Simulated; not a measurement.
A periodic structure is given below.

```
S Pb
1.0
     5.93000    0.00000    0.00000
     0.00000    5.93000    0.00000
     0.00000    0.00000    5.98930
S Pb
4 4
Direct
  0.50000 0.00000 0.00000
  0.00000 0.50000 0.00000
  0.00000 0.00000 0.50000
  0.50000 0.50000 0.50000
  0.00000 0.00000 0.00000
  0.50000 0.50000 0.00000
  0.50000 0.00000 0.50000
  0.00000 0.50000 0.50000
```

Characterise the structure given above.

Answer. The structure is one of PbS. Strictly the space group is I4/mmm (No. 139, within 0.01 Å). It is a distorted form of a face-centred cubic structure, space group Fm-3m (No. 225) within 0.25 Å: rock salt (NaCl type). It has 8 atoms to the cell (4 Pb, 4 S). About every S there are six Pb in an octahedral arrangement at 2.96 to 2.99 Å. The coordination shell of Pb holds six S in an octahedral arrangement at 2.96 to 2.99 Å. The bonds build a three-dimensional framework.

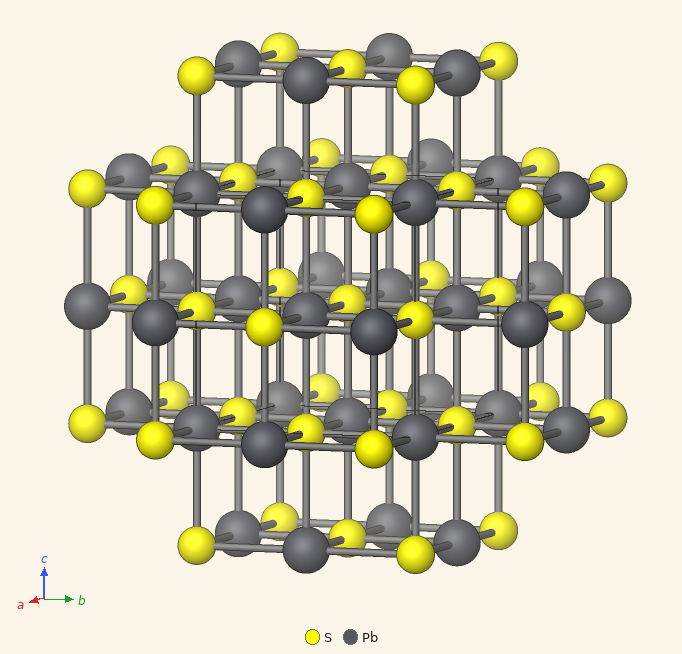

The figure gives a ball-and-stick picture of the atoms, viewed slightly off an axis. One drawn cell (a repeat of the simulation cell) is framed, with atoms on its boundary repeated. Atoms outside the box are added where they are bonded to one inside. Colours: lead dark grey, sulfur yellow.

Origin of the cell: a structure as deposited in the Crystallography Open Database. The cell was then strained or its atoms displaced on purpose. It went into a calculation with the program.

Time and hardware: the run behind this (2 atoms in its input) took 3.1 s of wall time on one thread of Intel Xeon 6975P-C (Granite Rapids), with a peak memory of 0.46 GiB. Command: `dft run input.yaml --threads 1 --pin off --max-ram 3072MiB --backend cpu --events-out ev --progress --plain --runs-dir out`. The host was shared, and the program was a development build.
